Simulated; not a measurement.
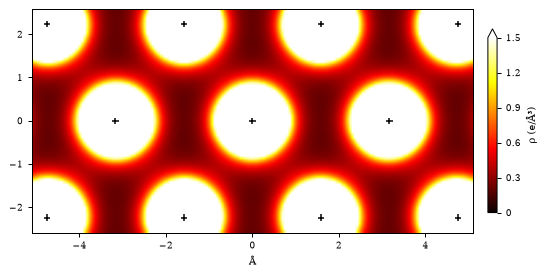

The valence charge density (pseudo) on a plane through atoms (crosses mark nuclei in the plane).

The calculation used DFT PBEsol, scalar-relativistic, plane waves, PAW.

Candidates:
A. CoO, a = 3.20 Å, b = 3.20 Å, c = 10.46 Å, α = 90.00°, β = 90.00°, γ = 120.00°. Space group P6₃mc; a cell that goes back to a database of computed crystals (as listed there, or changed since), not necessarily the ambient phase; not relaxed (largest force 0.3 eV/Å); computed pressure about −9 GPa in this cell; spin-polarised.
B. Pt, a = 3.17 Å, b = 3.17 Å, c = 3.17 Å, α = 90.00°, β = 90.00°, γ = 90.00°. Space group Im-3m; a cell that goes back to a database of computed crystals (as listed there, or changed since), not necessarily the ambient phase; computed pressure about −11 GPa in this cell.

Which system is this?

Answer. Candidate B: Pt on the (110) plane of the conventional cell, which holds Pt. Pt–Pt (2.74 Å): the density is about 0.39 e/Å³ at the midpoint.

Of two timed runs behind this (PBEsol single point), the shorter took 3 s of wall time and the longer 2 min, on one thread of Intel Xeon Platinum 8488C (Sapphire Rapids). The hosts were shared with other jobs. The program was a development build.
